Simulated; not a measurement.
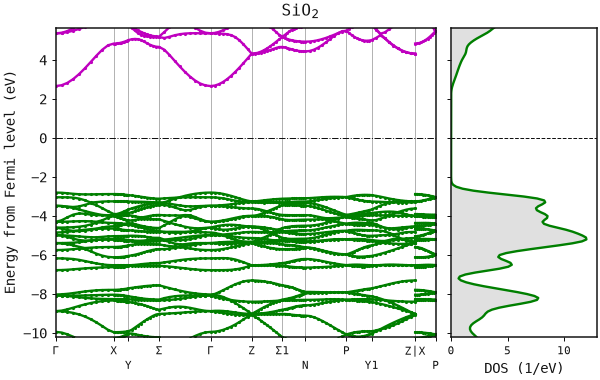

Band structure and density of states. Energies are counted from the Fermi level. The DOS curve is built from the levels of the k mesh with Gaussians 0.55 eV wide, which also blur the band edges; ripples of that width can come from the mesh.

What lattice type does the k path imply?

A body-centred tetragonal lattice: the path Γ–X–Y–Σ–Γ–Z–Σ1–N–P–Y1–Z|X–P runs through the special points of its Brillouin zone.

System: SiO₂, space group I4_122 (No. 98), 12 atoms in the primitive cell; a = 5.676 Å, c = 11.320 Å (tetragonal axes).

Level of theory: r2SCAN, built-in PAW, no spin polarisation, no spin-orbit coupling, 7×7×7 k mesh, 500 eV cutoff, Fermi-Dirac smearing of 0.05 eV.

Is there a gap? Give its size, its kind and where the band edges lie.

The material is gapped. The gap along this path is 5.46 eV and direct: both edges lie at Γ. At X the top valence band lies only 0.08 eV lower.

How much do the top valence band and the lowest conduction band disperse along the path?

The top valence band spans 0.5 eV and the lowest conduction band 2.8 eV.

What are the direct gaps at Y1, P and Σ1?

The direct gaps are 7.95 eV at Y1, 8.53 eV at P and 7.78 eV at Σ1.

How many bands meet at the valence-band top?

The top valence level at Γ is a single band, not degenerate (spin aside).

The PAW data sets were made with another functional. LDA, GGA and most meta-GGA functionals understate gaps. The cell is at −4 GPa in this functional. The usual form of SiO2 is α-quartz. In reduced coordinates of the cell that was run, X is (0, 0, 0.5), Y is (−0.126, 0.126, 0.5), Σ is (−0.313, 0.313, 0.313), Z is (0.5, 0.5, −0.5), Σ1 is (0.313, 0.687, −0.313), N is (0, 0.5, 0), P is (0.25, 0.25, 0.25) and Y1 is (0.5, 0.5, −0.126).

Time and hardware: the r2SCAN band structure behind this (12 atoms in its input) needed 62 s of wall time on 4 threads of Arm Neoverse V2, with a peak memory of 1.5 GiB. Command: `dft run input.yaml --threads 4 --pin off --max-ram 11264MiB --backend cpu --events-out ev --progress --plain --runs-dir out`. The host was shared, and the program was a development build.
